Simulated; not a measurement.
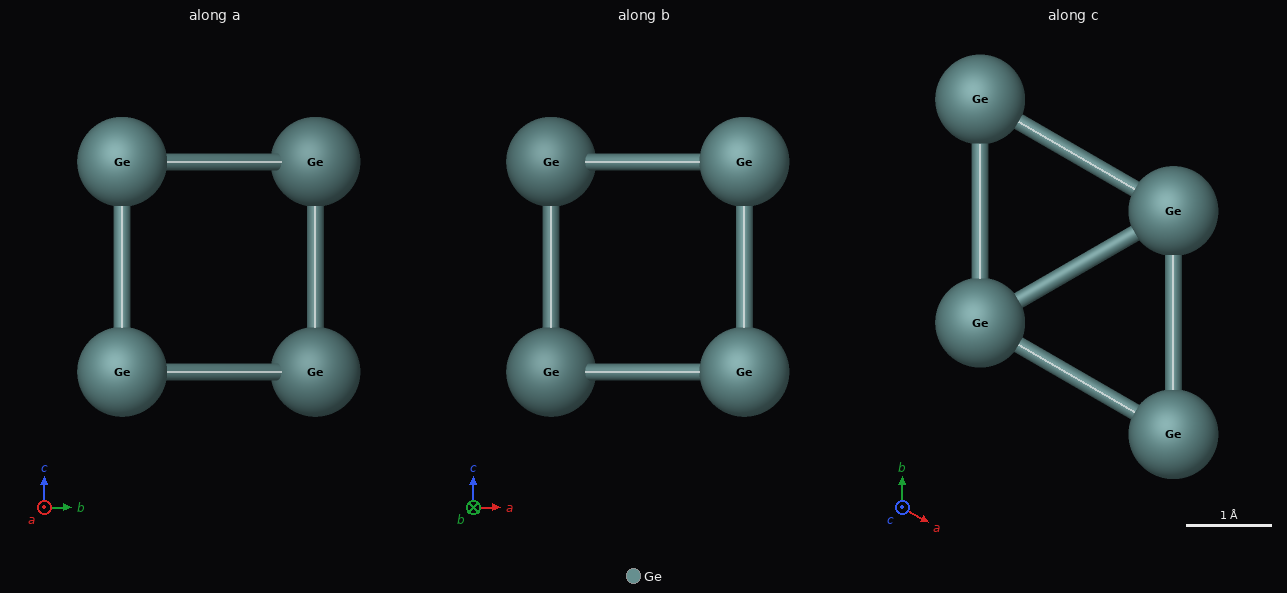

Drawn in the ball-and-stick manner and seen along the a axis, along the b axis and along the c axis. The lines enclose the conventional unit cell; boundary atoms appear with their images.

The lattice constants are a = 2.639 Å, b = 2.639 Å, c = 2.484 Å, α = 90.00°, β = 90.00°, γ = 120.00°.

The bonds drawn are Ge–Ge up to 2.78 Å (cut-off distances).

The composition is Ge.

Q: Identify the space group.

A: P6/mmm (No. 191), with Ge on 1a.

Q: What is the name of this structure type?

A: Simple hexagonal.

Q: Is the bonded network molecular, chain-like, layered or three-dimensional?

A: The bonds build a three-dimensional framework.

Its origin is a structure listed in the Materials Project, with elements exchanged, so it need not be a known form of the compound. The cell was then strained or its atoms displaced on purpose. An electronic-structure calculation with the program was run on it.

At this level of theory the cell isn't at rest (compressed, at 31 GPa), so its distances can differ from those at equilibrium, the more so the softer the solid.

Timing: the PBE single point behind this took 7.3 s of wall time on one thread (processor not recorded). Command: `dft run input.yaml --threads 1 --pin off --max-ram 1331MiB --backend cpu --events-out ev --progress --plain --runs-dir out`. The program was a development build.
